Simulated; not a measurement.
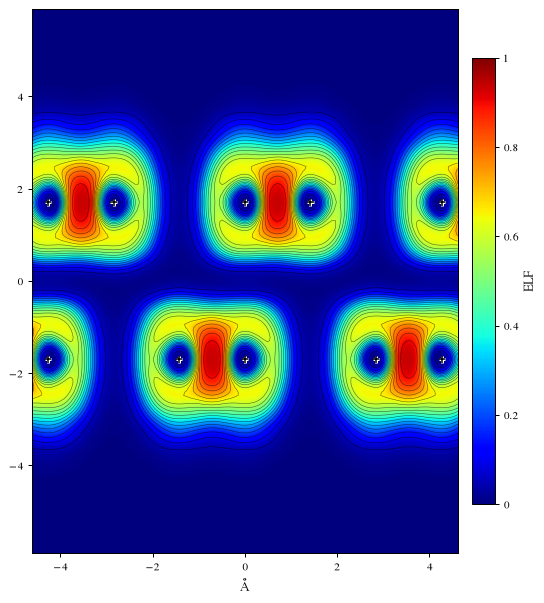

The ELF on a plane through atoms (crosses mark nuclei in the plane).

Computed with DFT PBE+D3(BJ), scalar-relativistic, plane waves, PAW.

Candidates:
A. C (slab), a = 2.47 Å, b = 2.47 Å, c = 32.74 Å, α = 90.00°, β = 90.00°, γ = 120.00°. 
B. ZrS2, a = 3.64 Å, b = 3.64 Å, c = 5.72 Å, α = 90.00°, β = 90.00°, γ = 120.00°. Space group P-3m1; a cell that goes back to a database of computed crystals (as listed there, or changed since), not necessarily the ambient phase.
C. TiTe2, a = 3.70 Å, b = 3.70 Å, c = 6.38 Å, α = 90.00°, β = 90.00°, γ = 120.00°. Space group P-3m1; computed without spin polarisation.

Which candidate gave the map?

Candidate A: C on the (110) plane of the calculation cell, a cut from vacuum to vacuum, which holds C. C–C (1.42 Å): the ELF peaks at about 0.95 between the atoms.

Time and hardware: 3 timed runs behind this (inputs of 3 to 4 atoms) needed 4.6 to 75 s of wall time each, on one thread of Intel Xeon 6975P-C (Granite Rapids) or Intel Xeon Platinum 8488C (Sapphire Rapids). The hosts were shared, so the times are rough. The program was a development build.
